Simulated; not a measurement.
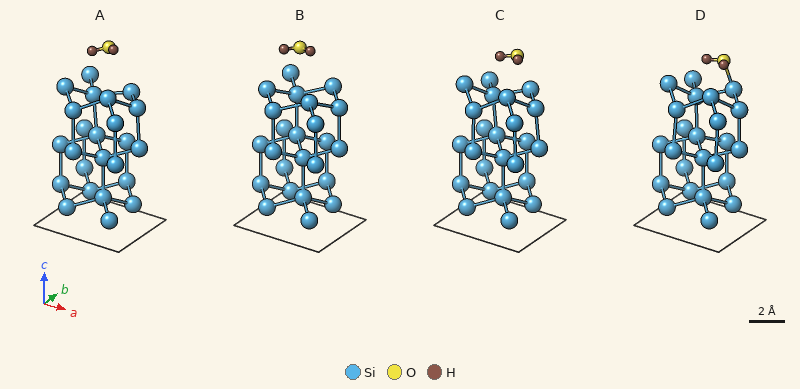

4 geometries from one constrained relaxation of a slab of composition Si24H2O (cut from the Fd-3m phase), in shuffled order. A ball-and-stick model of the cell of the calculation, outlined in the plane, without the vacuum (origin shifted), seen slightly off an axis.

Case: 1 H2O a cell, flat, over a bridge Si-Si site. The slab is the (1 1 1) face of Si with H2O on it. 12 atoms are held fixed.

The calculation used DFT PBE+D3(BJ), scalar-relativistic, plane waves, PAW. Set-up: plane-wave cutoff 420 eV; k-point mesh 3 × 3 × 1; occupations gaussian; smearing width 0.05 eV; no spin polarisation; dipole correction; atoms relaxed in a fixed cell; force threshold 0.04 eV/Å; at most 100 steps.

**Order the frames from highest to lowest energy.**

B, A, C, D. They are steps 0, 4, 8, 15, at +0.764 eV per cell of the calculation, +0.481 eV per cell of the calculation, +0.178 eV per cell of the calculation relative to the last. The largest moves, 1.56 Å, are those of O and H atoms. Largest moves by element: O 1.56 Å, H 1.55 Å, Si 0.42 Å. The cell stays as it was. Among the contacts that change: O–Si 3.064 → 1.972 Å, Si–Si 2.316 → 2.383 Å, Si–Si 2.415 → 2.350 Å, Si–Si 2.316 → 2.356 Å. New near contacts form: O–Si (3.06 → 1.97 Å). Bond angles that change, for instance: Si–Si–Si 107.2° → 90.8°, Si–Si–Si 107.2° → 94.9°, Si–Si–Si 107.2° → 118.7°. Over 14 accepted moves (15 points after the start) the energy falls by 0.764 eV per cell of the calculation. The largest force component left free by the constraints goes from 0.73 to 0.023 eV/Å. 1 step only repeated the SCF at the same geometry. Cost: 10 min on 2 threads of Arm Neoverse V1 (shared host), peak memory 1.6 GiB.

Limits of the set-up: the periodic images lie only 7.7 Å apart, so the values are limited by the cell's size.
